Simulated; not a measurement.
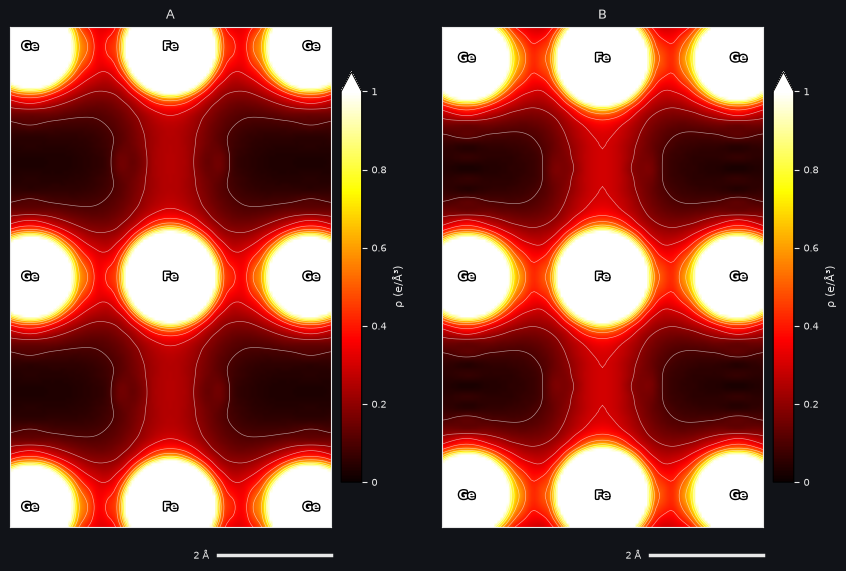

FeGe. The valence pseudo-density of two cells that differ in size and shape, on the (010) plane of each (indices in the axes of the calculation cell), at one length scale and on one colour scale; one has 12.9 and the other 14.6 Å³ an atom.

Space group P6/mmm; a cell that goes back to a database of computed crystals (as listed there, or changed since), not necessarily the ambient phase; spin-polarised.

Method: DFT PBEsol, scalar-relativistic, plane waves, PAW.

Core electrons are frozen (PAW), and the valence fields are smoothed inside the atomic spheres.

> Which panel shows the smaller cell, and what does the compression change?

Panel B is the smaller cell, by 11 % in volume. From the larger cell to the smaller, one Fe–Ge contact goes from 2.49 to 2.41 Å, and the density at its midpoint from 0.37 to 0.43 e/Å³; the pressure goes from −8 to 12 GPa; the largest moment (Fe) goes from 1.5 to 1.2 μB.

Time and hardware: of two timed runs behind this (PBEsol fixed-volume relaxation; inputs of 6 atoms), the shorter needed 89 s of wall time and the longer 90 s, on 2 threads of Intel Xeon 6975P-C (Granite Rapids). The hosts were shared, so the times are rough. The program was a development build.
